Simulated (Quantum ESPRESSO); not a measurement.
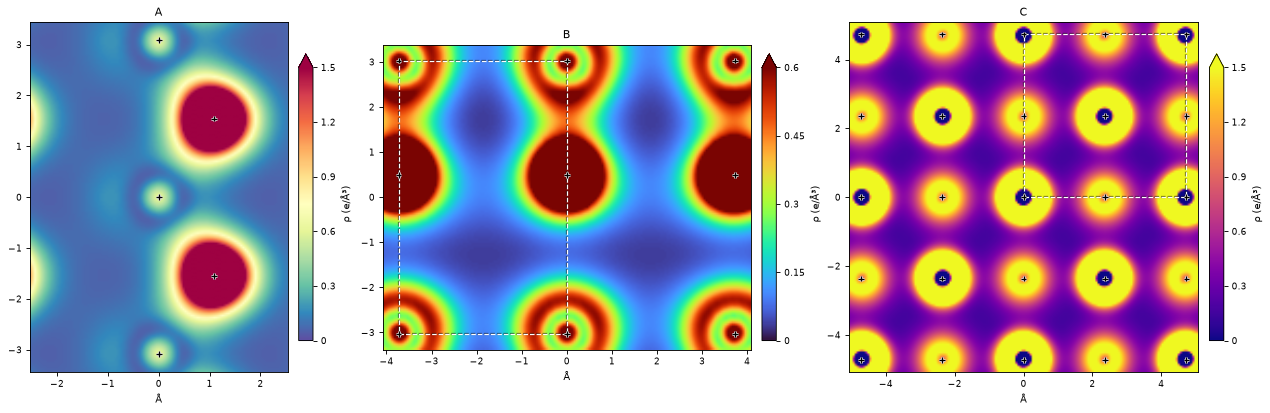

The valence charge density (pseudo) of 3 systems, each on a plane through atoms (crosses mark nuclei in the plane).

Computed with Quantum ESPRESSO, Kohn-Sham DFT of a periodic cell, PBE, SSSP 1.3 efficiency PBE.

System 1: GeAs, the (010) plane of the conventional cell. Space group I4mm; a cell that goes back to a database of computed crystals (as listed there, or changed since), not necessarily the ambient phase.

```cif
data_structure
_symmetry_space_group_name_H-M 'P 1'
_symmetry_Int_Tables_number 1
_cell_length_a 3.7332
_cell_length_b 3.7332
_cell_length_c 6.0581
_cell_angle_alpha 90.000
_cell_angle_beta 90.000
_cell_angle_gamma 90.000
_cell_volume 84.43
loop_
_atom_site_label
_atom_site_type_symbol
_atom_site_fract_x
_atom_site_fract_y
_atom_site_fract_z
_atom_site_occupancy
As1 As 0.00000 0.00000 0.41595 1
As2 As 0.50000 0.50000 0.91595 1
Ge1 Ge 0.00000 0.00000 0.99805 1
Ge2 Ge 0.50000 0.50000 0.49805 1
```

System 2: AlN, the (101) plane of the conventional cell. Space group F-43m; a cell that goes back to a database of computed crystals (as listed there, or changed since), not necessarily the ambient phase; computed pressure about 5 GPa in this cell.

```xyz
8
Lattice="4.3680 0.0000 0.0000 0.0000 0.0000 -4.3680 0.0000 4.3680 0.0000" Properties=species:S:1:pos:R:3 pbc="T T T"
Al    2.1840    0.0000   -2.1840
Al    0.0000    2.1840   -2.1840
Al    0.0000    0.0000    0.0000
Al    2.1840    2.1840    0.0000
N     1.0920    1.0920   -3.2760
N     3.2760    3.2760   -3.2760
N     3.2760    1.0920   -1.0920
N     1.0920    3.2760   -1.0920
```

System 3: ZrC, the (100) plane of the conventional cell. Space group Fm-3m; computed pressure about −3 GPa in this cell.

```
CELL_PARAMETERS angstrom
4.73000 0.00000 0.00000
0.00000 4.73000 0.00000
0.00000 0.00000 4.73000
ATOMIC_POSITIONS crystal
Zr 0.50000 0.00000 0.00000
Zr 0.00000 0.50000 0.00000
Zr 0.00000 0.00000 0.50000
Zr 0.50000 0.50000 0.50000
C 0.00000 0.00000 0.00000
C 0.50000 0.50000 0.00000
C 0.50000 0.00000 0.50000
C 0.00000 0.50000 0.50000
```

**Match each panel to its system.**

Panel A is system 2, AlN: the plane holds Al and N. Al–N (1.89 Å): ρ is about 0.68 e/Å³ halfway. Panel B is system 1, GeAs: the plane holds As and Ge. Ge–As (2.53 Å): ρ at the midpoint is about 0.47 e/Å³. Panel C is system 3, ZrC: the plane holds Zr and C. Zr–C (2.37 Å): ρ at the midpoint is about 0.44 e/Å³.

Timing: 3 timed runs behind this (PBE single point; inputs of 2 atoms) needed 15 to 80 s of wall time each, on one thread of various Arm Neoverse and Intel Xeon processors. The hosts were shared, so the times are rough. The version of Quantum ESPRESSO was 7.5.
